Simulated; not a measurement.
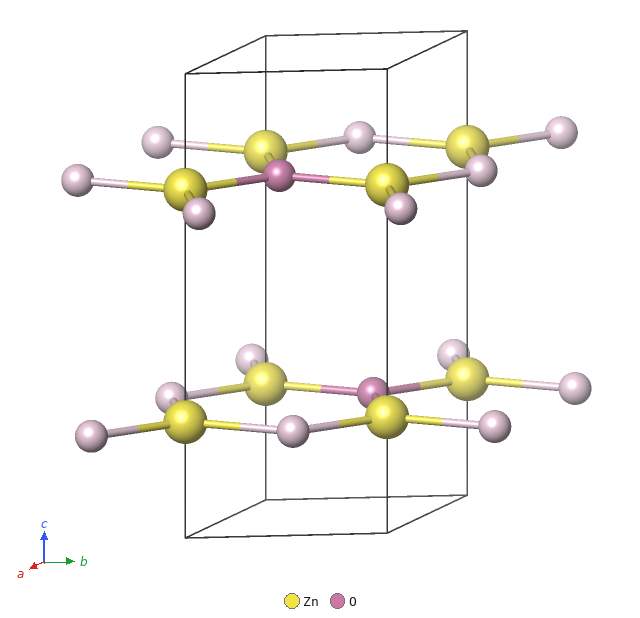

Crystal structure, ball-and-stick style, seen slightly off an axis. Lines trace the edges of the conventional unit cell. Atoms just outside the outline that bond to atoms inside are added, in fainter colours. Cell: a = 3.28 Å, b = 3.28 Å, c = 7.65 Å, α = 90.00°, β = 90.00°, γ = 120.00°.

Origin of the cell: a structure listed in the Materials Project. Earlier steps of the study may have refined or changed the cell and positions. It was run through an electronic-structure code as a DFT input.

**Describe the crystal.**

The compound is ZnO. It belongs to space group P6_3/mmc (No. 194) and has a primitive hexagonal lattice. There are 4 atoms in the cell: 2 Zn, 2 O. Zn bonds to three O in a trigonal planar arrangement at about 1.9 Å. O is coordinated by three Zn in a trigonal planar arrangement at about 1.9 Å. The contacts within bonding distance build ZnO layers parallel to (001).

Results below were computed with an electronic-structure code, DFT PBE, scalar-relativistic, plane waves, PAW; the settings were wavefunction cutoff 420 eV, a 12×12×4 k-point grid, Gaussian smearing of 0.02 eV, no spin polarisation.

**What is the electronic character?**

A semiconductor at this level, with a gap of 0.92 eV, direct.

**What are the atomic charges by Bader's partition?**

Zn +1.20 e; O -1.20 e.

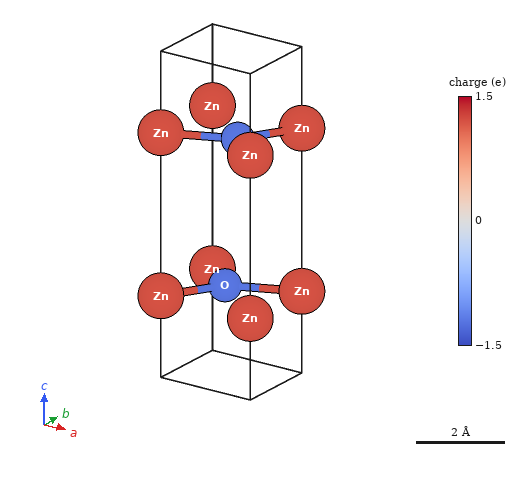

The atoms coloured by those charges. The run's cell of 4 atoms is drawn.

**Are forces and stress small enough to call this relaxed?**

Yes. All forces vanish to within 0.01 eV/Å. The pressure is 0.0 GPa, close to zero.

Cost: a run of the PBE single point behind this (4 atoms in its input) took 2.4 min of wall time on one thread of Intel Xeon at 2.5 GHz (Skylake/Cascade Lake), with a peak memory of 0.45 GiB. Launch command: `dft run input.yaml --threads 1 --pin off --max-ram 2560MiB --backend cpu --events-out ev --progress --plain --runs-dir out`. The host was shared, so the time is rough. The program was a development build.
